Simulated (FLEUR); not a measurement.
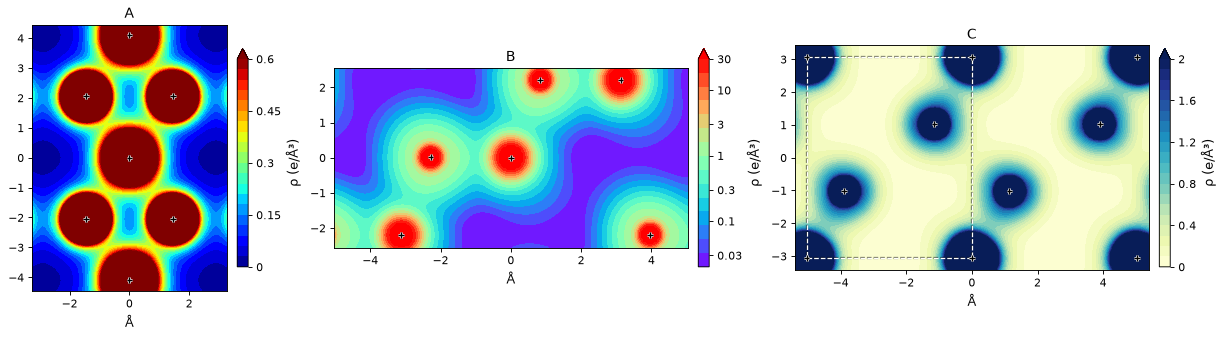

The electron density of 3 systems, each on a plane through atoms (crosses mark nuclei in the plane).

Theory: Kohn-Sham DFT of a periodic cell, PBE, all-electron in FLEUR.

System 1: PtS2, the (110) plane of the conventional cell. Space group P-3m1; not relaxed (largest force 1.3 eV/Å).

System 2: Cu2Se, the (110) plane of the conventional cell. Space group Fm-3m; a structure from a database of computed crystals, not necessarily the ambient phase.

```yaml
crystal:
  lattice:
    - [5.80202, 0.00000, 0.00000]
    - [0.00000, 5.80202, 0.00000]
    - [0.00000, 0.00000, 5.80202]
  atoms:
    - { symbol: Se, position: [0.00000, 0.00000, 0.00000] }
    - { symbol: Se, position: [0.50000, 0.50000, 0.00000] }
    - { symbol: Se, position: [0.50000, 0.00000, 0.50000] }
    - { symbol: Se, position: [0.00000, 0.50000, 0.50000] }
    - { symbol: Cu, position: [0.25000, 0.25000, 0.25000] }
    - { symbol: Cu, position: [0.75000, 0.75000, 0.25000] }
    - { symbol: Cu, position: [0.75000, 0.25000, 0.75000] }
    - { symbol: Cu, position: [0.25000, 0.75000, 0.75000] }
    - { symbol: Cu, position: [0.75000, 0.25000, 0.25000] }
    - { symbol: Cu, position: [0.25000, 0.75000, 0.25000] }
    - { symbol: Cu, position: [0.25000, 0.25000, 0.75000] }
    - { symbol: Cu, position: [0.75000, 0.75000, 0.75000] }
```

System 3: ZnS, the (111) plane of the conventional cell. Space group Cm; changed on purpose from its base cell (atoms moved at random by about 0.05 A); spin-polarised.

**Which map belongs to which system?**

Panel A is system 2, Cu2Se: the plane holds Se and Cu. Cu–Se (2.51 Å): the density is about 0.38 e/Å³ at the midpoint. Panel B is system 3, ZnS: the plane holds Zn and S. Zn–S (2.28 Å): the density is about 0.57 e/Å³ at the midpoint. Panel C is system 1, PtS2: the plane holds Pt and S. Pt–S (2.34 Å): the density is about 0.73 e/Å³ at the midpoint.

Wall times: PBE band structure (2 atoms), 2.3 min; PBE single point (2 runs, 3 atoms), 2 to 6.6 min each. They ran on one thread of various Arm Neoverse processors. Launch command of the longest: `inpgen -f crystal.txt -profile fastHighL; fleur_MPI`. Each time covers all that its run computed. The hosts were shared with other jobs.
